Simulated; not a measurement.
NaNiO₂. A set of calculations on one system.

Space group P6_3/mmc; not relaxed (largest force 0.6 eV/Å); the calculation finds a residual pressure of about −9 GPa at this fixed cell; spin-polarised. It comes out metallic at this level (no Hubbard term), which in such compounds can be an artefact. Net moment 2.0 μB in the 8-atom cell of the calculation; other magnetic orders weren't tried. r2SCAN tends to overestimate the moments of metals. The cell comes from a database of computed structures, not from a measurement.

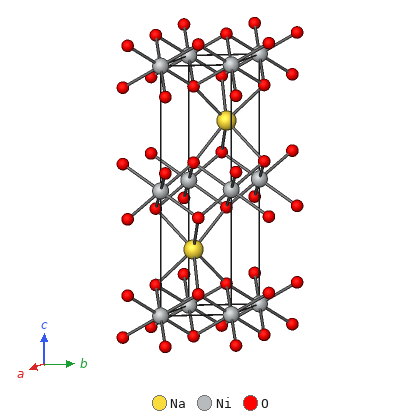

The conventional cell.

```
CELL_PARAMETERS angstrom
2.99878 0.00000 0.00000
-1.49939 2.59702 0.00000
0.00000 0.00000 10.67902
ATOMIC_POSITIONS crystal
Na 0.33333 0.66667 0.75000
Na 0.66667 0.33333 0.25000
Ni 0.00000 0.00000 0.00000
Ni 0.00000 0.00000 0.50000
O 0.66667 0.33333 0.90290
O 0.33333 0.66667 0.09710
O 0.33333 0.66667 0.40290
O 0.66667 0.33333 0.59710
```

These are results of an electronic-structure code, DFT r2SCAN, scalar-relativistic, plane waves, PAW, not measurements.

Core electrons are frozen (PAW), so the maps are meaningful between the atoms, not at the nuclei.

### 1. Bonding charge

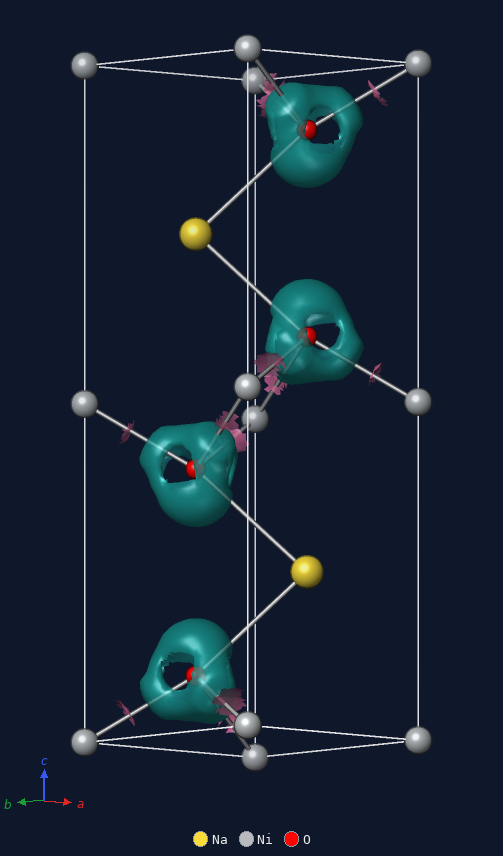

Deformation density (self-consistent density less superposed neutral spherical atoms): teal surfaces at +0.1 and pink ones at −0.1 e/Å³, in the conventional cell seen at an oblique angle (the regions close to the nuclei are left out). Cores are masked to 1.0 Å (Na), 0.8 Å (Ni) and 0.6 Å (O).

> Describe the bonding charge.

Ni–O (2.02 Å): Δρ is about zero at the midpoint (close to a masked core, so read it with care).
- Na–O (2.38 Å): Δρ is +0.006 e/Å³ at the midpoint (close to a masked core, so read it with care).
- Na–Na (3.00 Å): Δρ is −0.03 e/Å³ at the midpoint.
- Ni–Ni (3.00 Å): Δρ is −0.04 e/Å³ at the midpoint.
- Over the whole cell, outside the masked cores, the largest gain lies at the edge of the masked core of O, and the largest loss lies at the edge of the masked core of Ni.
- In all about 0.25 e an atom is rearranged against the free atoms.
- Bader charges: Na +0.86, Ni +1.38 and O −1.12 e.

### 2. States by energy

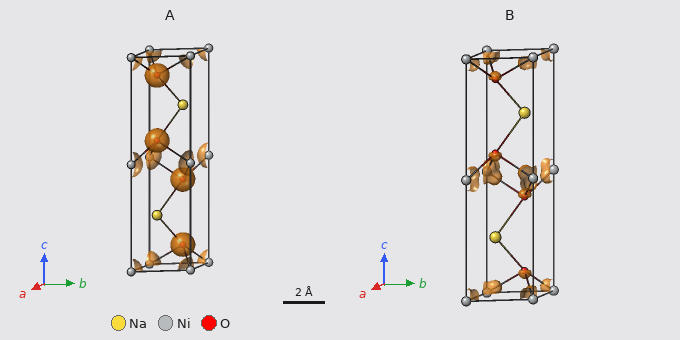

NaNiO₂: densities of the states in two energy windows, as isosurfaces (each at a level of its own) in the conventional cell.

> The windows, about the Fermi level, are −4.2 to −2.1 eV and +1.5 to +2.4 eV. Which panel shows which?

Panel A: −4.2 to −2.1 eV, the middle third of the occupied valence band, mainly O 2p (60 %) and Ni 3d (35 %).
Panel B: +1.5 to +2.4 eV, a separate group of bands, mainly Ni 3d (70 %) and O 2p (30 %).
The characters are Löwdin shares on a minimal set of atomic orbitals.

### 3. Change of volume

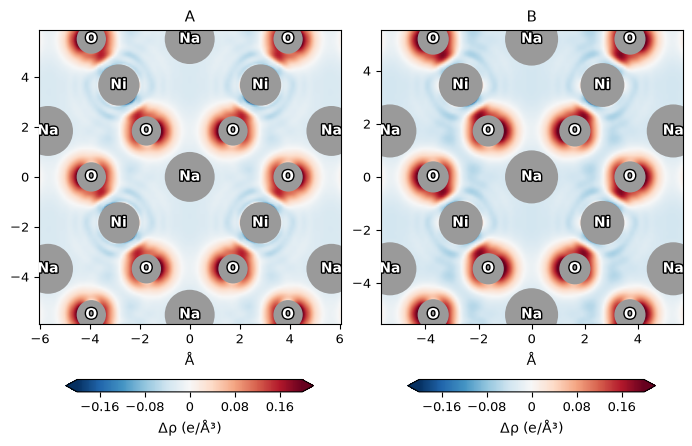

NaNiO₂: deformation density on the (110) plane of the conventional cell at two volumes, with the same fractional coordinates and one colour scale. Grey discs cover the cores.

> Which panel is the larger cell, by how much, and what changes?

A is the larger cell: A has 120 % of the volume of B.
The pressure is −9 GPa in B and −22 GPa in A.
Bader charges in B: Na +0.86, Ni +1.38 and O −1.12 e; in A: Na +0.88, Ni +1.34 and O −1.11 e.
The rearranged charge is 0.25 e an atom in B and 0.26 e in A.
The net moment is 2.00 μB a cell in B and 2.00 μB in A.
The scaled cell isn't relaxed: forces reach 1.2 eV/Å.

### 4. Putting it together

The two pressures give a mean stiffness −ΔP/Δln V of about 72 GPa over this range, with the atoms held at their fractional positions.

Run times: 2.3 min (base cell), 40 s (state densities) and 3 min (scaled cell), on 2 threads of Intel(R) Xeon(R) Processor @ 2.50GHz (Skylake/Cascade Lake), on a shared host.
